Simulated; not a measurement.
TbAg

```
Tb Ag
1.0
    -3.64890    0.00000   -3.66304
     0.00000   -3.64890    0.00000
    -3.64890    0.00000    3.66304
Tb Ag
2 2
Direct
  0.00000 0.50000 0.50000
  0.50000 0.50000 0.00000
  0.00000 0.00000 0.00000
  0.50000 0.00000 0.50000
```

Space group P4/mmm; not the lowest SCF solution found, which lies 11 meV/atom lower; Hubbard U of 3.13 eV on Tb f only; site moments Tb: +6.1 μB (×2) in one cell of 4 atoms (parallel moments (a ferromagnetic arrangement) in this solution); spin-polarised.

All numbers below come from DFT, PAW plane waves, PBE+U.

### What can the converged electron localisation function tell about the bonding?

Tb–Ag (3.16 Å): the ELF is about 0.20 at the midpoint (no localised pair shows between them).

### What Bader charges does the calculation give?

Electrons move from Tb towards Ag. Bader charges: Tb +1.31 and Ag −1.31 e.

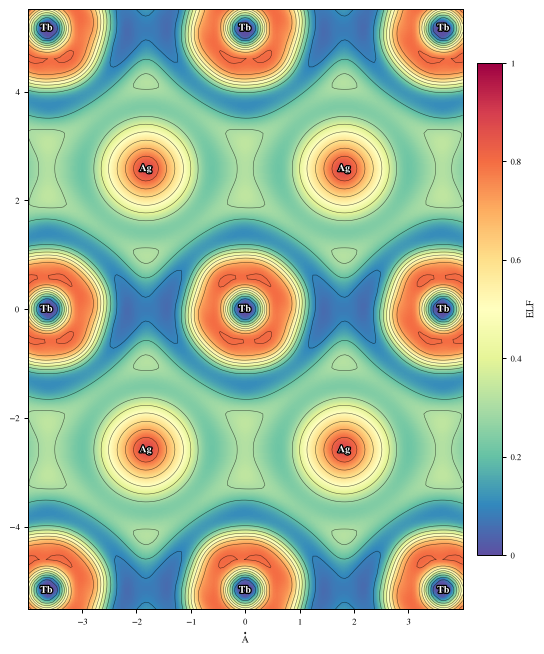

Computed electron localisation function on the (100) plane of the calculation cell with its axes reversed. 

Cost: the run behind this (4 atoms in its input) took 3.9 min (wall time) on one thread (processor not recorded). The program was a development build.
